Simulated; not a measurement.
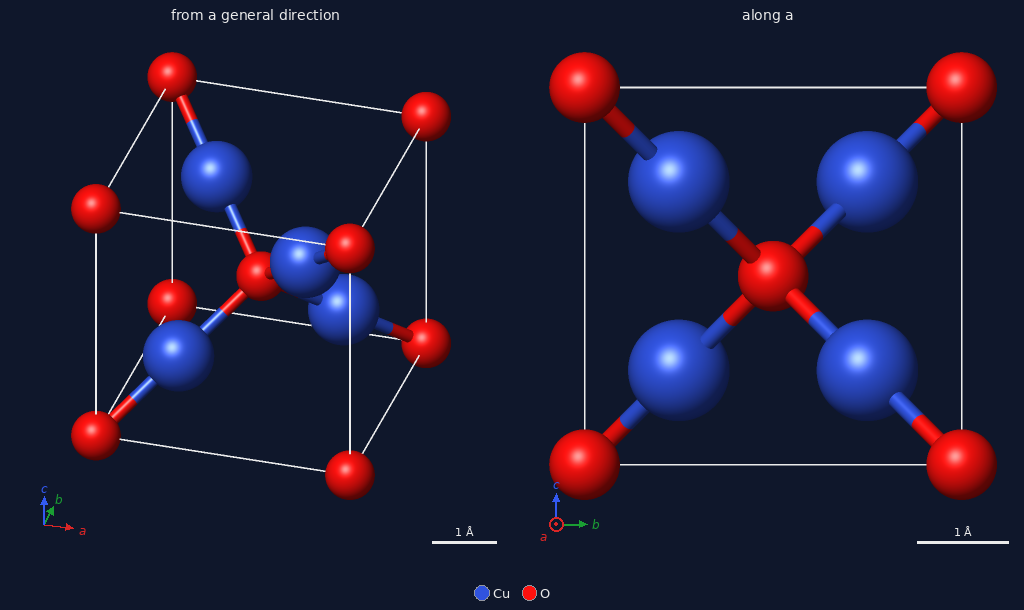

The figure gives a ball-and-stick picture of the atoms, viewed from a general direction and along the a axis. Lines trace the edges of the conventional unit cell.

Cell constants: a = 4.18 Å, b = 4.18 Å, c = 4.18 Å, α = 90.00°, β = 90.00°, γ = 90.00°.

**Find the formula by counting the atoms in the cell.**

Cu2O. The cell holds 4 Cu, 2 O, counting shared atoms by their share.

**What is the Hermann-Mauguin symbol of the space group?**

Pn-3m (No. 224), with Cu on 4b and O on 2a.

**What is the coordination of O?**

Four Cu in a tetrahedral arrangement at about 1.8 Å.

**Does the bonding give isolated units, chains, sheets or a framework?**

The bonds build a three-dimensional framework.

The structure was taken from a structure based on an entry of the Crystallography Open Database. The cell was then strained or its atoms displaced on purpose. It was run through an electronic-structure code as a DFT input.

At this level of theory the run's own cell isn't at rest (compressed, at 4 GPa), so its distances can differ from those at equilibrium, the more so the softer the solid.

Timing: a run of the PBEsol single point behind this (6 atoms in its input) needed 3.9 s on one thread of Intel Xeon 6975P-C (Granite Rapids), with a peak memory of 0.44 GiB. Command: `dft run input.yaml --threads 1 --pin off --max-ram 2560MiB --backend cpu --events-out ev --progress --plain --runs-dir out`. The host was shared with other jobs. The program was a development build.
